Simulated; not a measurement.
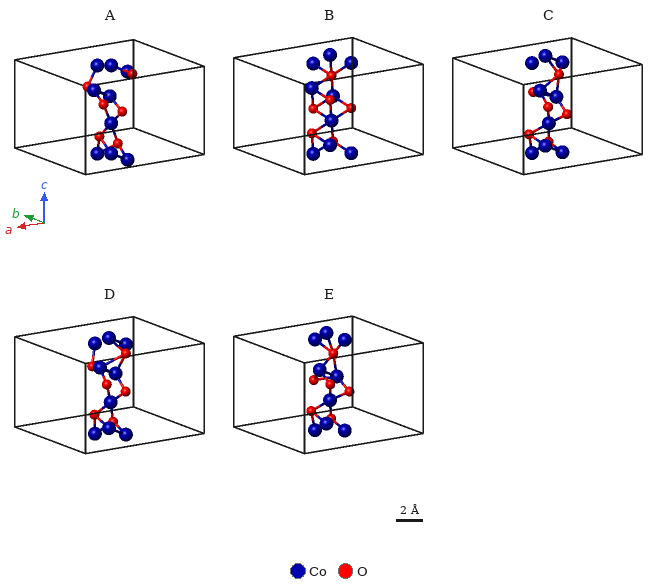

5 geometries from one relaxation of a wire of composition CoO, in shuffled order. A ball-and-stick model of the cell of the calculation, with the vacuum cut short, seen from a free direction.

Case: wire along [1 1 1], 12 atoms a period.

Method: DFT PBE, scalar-relativistic, plane waves, PAW. Set-up: plane-wave cutoff 420 eV; k-point mesh 1 × 1 × 8; occupations gaussian; smearing width 0.05 eV; collinear spin; cell relaxed at fixed a, b, alpha, beta, gamma; force threshold 0.02 eV/Å; at most 45 steps.

Q: Order the frames from highest to lowest energy.

A: B, E, C, D, A. They are steps 0, 5, 9, 21, 33, at +10.533 eV per cell of the calculation, +3.658 eV per cell of the calculation, +1.760 eV per cell of the calculation, +0.615 eV per cell of the calculation relative to the last. The energy falls by 10.533 eV per cell of the calculation in 29 accepted moves (33 points after the start). Largest force component: 2.7 eV/Å at the start, 0.018 eV/Å at the end. The line search rejected the trial steps at points 13, 19, 27 of the run, counted from 0. At 1 point the geometry stayed and the basis and grid were re-selected for the new cell (energy shift of 11.5 meV per cell of the calculation at most each time). An O atom moves most relative to the centre of the atoms: 2.08 Å. By element the largest moves are O 2.08 Å, Co 0.71 Å. Along the periodic axis the drawn cell goes c 7.358 → 7.187 Å (−2.3 %). Some distances before and after: Co–O 2.124 → 3.999 Å, Co–O 3.679 → 1.840 Å, Co–O 2.124 → 3.519 Å, Co–O 2.124 → 3.315 Å. New near contacts form, among them: Co–O (3.68 → 1.84 Å). Near contacts open, among them: Co–O (2.12 → 3.31 Å), Co–O (2.12 → 3.52 Å), Co–O (2.12 → 4.00 Å). Among the angles between lasting bonds that change: O–Co–O 90.0° → 143.7°, O–Co–O 90.0° → 135.8°, Co–O–Co 90.0° → 116.9°. Cost: 22 min on 4 threads of Intel(R) Xeon(R) Platinum 8488C (Sapphire Rapids), with other jobs on the host, peak memory 3.4 GiB.
